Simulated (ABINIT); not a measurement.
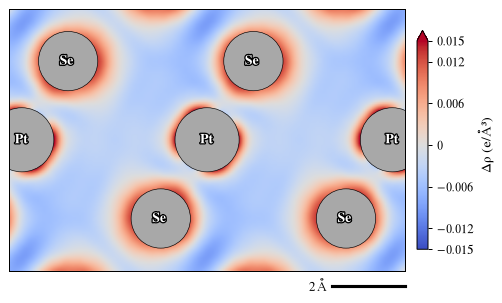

PtSe₂. Difference of the valence pseudo-densities of two functionals at the same geometry, on the (110) plane of the calculation cell: BLYP less WC.

Space group P-3m1.

Both computed with ABINIT (plane waves, PAW), on the same k-point mesh. Grey discs cover the atomic cores.

Where does the change of functional move the electrons?

Against WC, BLYP gives more density around Se (+0.006 e/Å³ on average at 1.0 Å from the nucleus) and less density in the space between the atoms (−0.004 e/Å³ on average).

Time and hardware: of two timed runs behind this (inputs of 3 atoms), the shorter needed 58 s of wall time and the longer 65 s, on one thread of Arm Neoverse V1. The hosts were shared with other jobs, which can slow a run.
